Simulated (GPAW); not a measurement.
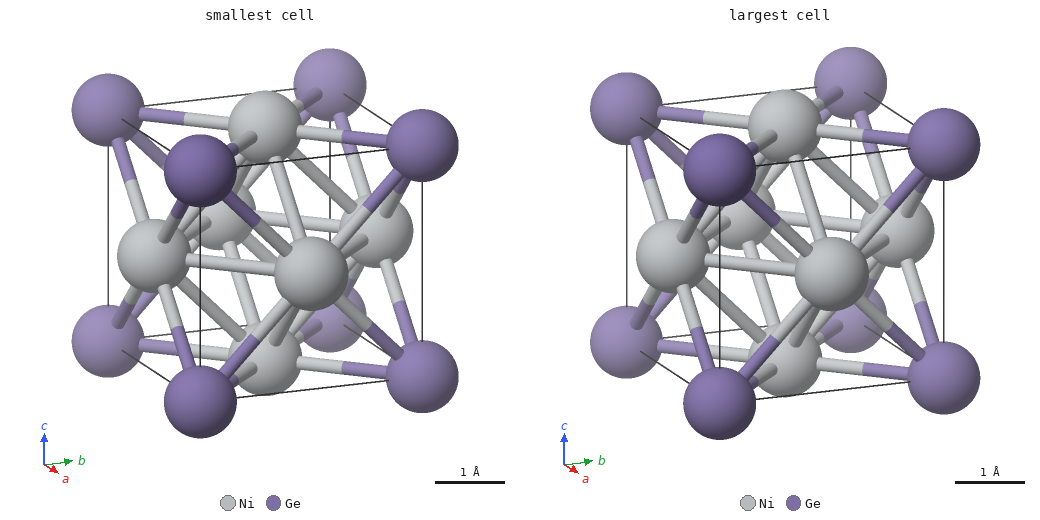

Ni₃Ge, Cu₃Au (L1₂) type, space group Pm-3m (No. 221), relaxed (cell and atoms, zero pressure) with five choices of dispersion term on top of PBEsol; the smallest and the largest of the relaxed conventional cells are drawn to one scale (sticks follow a distance rule). The start was a structure listed in the Materials Project. It needn't be the stable form of this composition.

Alike in all runs: GPAW 26.7.0; functional PBEsol; potentials PAW data sets generated in the run's folder for this functional; cutoff 600 eV; k mesh 6 × 6 × 6 on the run's cell of 4 atoms; occupations fermi-dirac, width 0.05 eV; collinear spin, ferromagnetic start; no spin-orbit coupling. All runs are metallic.

| level | volume (Å³/atom) | a (Å) |
| --- | --- | --- |
| D4 | 10.89 | 3.518 |
| D3(BJ) | 10.75 | 3.503 |
| none | ? | ? |
| D3(BJ)-ATM | 10.83 | 3.512 |
| D3 | 10.74 | 3.502 |

Fill in the row of none.

Volume 11.07 Å³/atom; a 3.538 Å. That is the largest volume of all.

Order the levels by the relaxed volume, smallest first.

D3 (10.74 Å³/atom), D3(BJ) (10.75 Å³/atom), D3(BJ)-ATM (10.83 Å³/atom), D4 (10.89 Å³/atom), none (11.07 Å³/atom). Rows within a few tenths of a per cent can't be told apart.

Caveat: each step starts from the last one's moments, so a moment once lost doesn't come back; the grids may change between steps; pairwise dispersion terms can overbind metals strongly.

Time and hardware: 5 timed runs behind this (inputs of 4 atoms) took 2.2 to 2.3 min of wall time each (median 2.3 min), on one thread of Arm Neoverse V1. For example: PBEsol cell relaxation, 2.2 min; PBEsol+D3(BJ) cell relaxation, 2.3 min; PBEsol+D3 cell relaxation, 2.3 min; PBEsol+D4 cell relaxation, 2.3 min. Each time covers all that its run computed. The hosts were shared with other jobs, which can slow a run.
